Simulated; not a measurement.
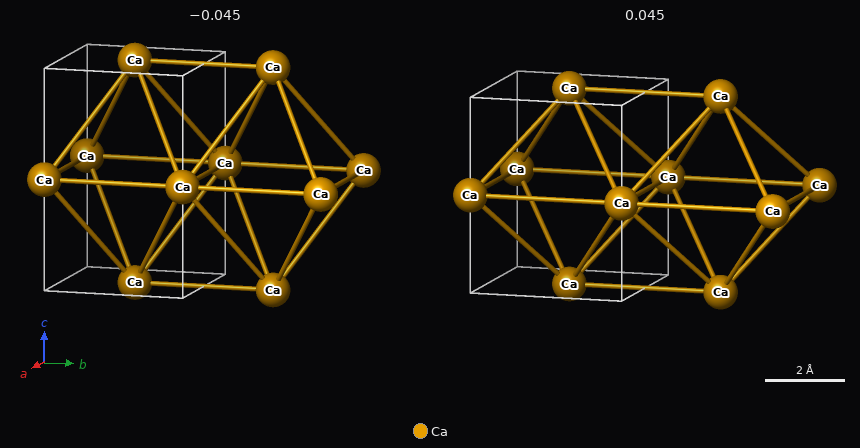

A crystal of Ca (set up in Immm), under biaxial strain in the a–b plane (c relaxed, atoms fixed by symmetry), with energies (extrapolated to zero smearing) counted from the relaxed crystal, which is the row at zero; the cubic crystal is set up in a tetragonal cell with a = a(cubic)/√2 and c = a(cubic). The picture shows the first and the last member. A ball-and-stick model of the cell of the calculation, repeated 1 × 2 × 1 with one cell outlined, seen slightly off an axis.

Computed with an electronic-structure code: DFT PBEsol, scalar-relativistic, plane waves, PAW. Set-up: plane-wave cutoff 420 eV; k-point mesh 12 × 12 × 8; occupations gaussian; smearing width 0.1 eV; no spin polarisation; force threshold 0.008 eV/Å.

| strain | energy (meV/atom) | a (Å) | b (Å) | c (Å) |
| --- | --- | --- | --- | --- |
| −0.045 | 11.82 | 3.683 | 3.684 | 5.753 |
| −0.03 | 5.51 | 3.741 | 3.742 | 5.659 |
| −0.015 | 1.63 | 3.799 | 3.800 | 5.554 |
| 0.0 | 0.00 | 3.856 | 3.858 | 5.448 |
| 0.015 | ? | ? | ? | ? |
| 0.03 | 1.92 | 3.972 | 3.973 | 5.195 |
| 0.045 | 4.26 | 4.030 | 4.031 | 5.062 |

> Estimate the missing row from the others, and compare with the calculation.

A parabola through three neighbouring rows (−0.015, 0.0, 0.03) gives, with Lagrange weights, (−0.3333)(1.63) + (1.0000)(0.00) + (0.3333)(1.92) = 0.10 meV/atom. The calculation gives 0.31 meV/atom (a = 3.914 Å, b = 3.915 Å, c = 5.323 Å). The estimate is 0.21 meV/atom too low. The miss is large: three rows don't fix the curve here, or the series isn't smooth. From the first member to the last: Ca–Ca 3.684 → 4.031 Å, Ca–Ca 3.881 → 3.812 Å.

The whole series:

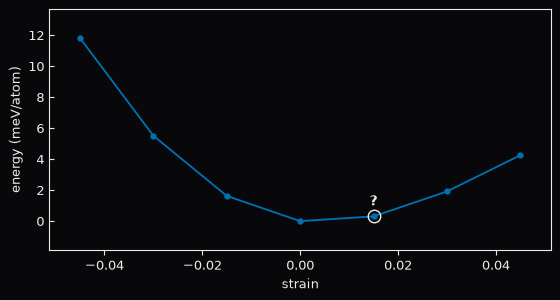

Wall times with 2 atoms in the input, where recorded: PBEsol single point, 11 s; PBEsol cell relaxation (6 runs), 31 to 48 s each. They ran on one thread (processor not recorded). Launch command of the longest: `dft run input.yaml --threads 1 --pin off --max-ram 1331MiB --backend cpu --events-out ev --progress --plain --runs-dir out`. This isn't a like-for-like benchmark. The program was a development build.
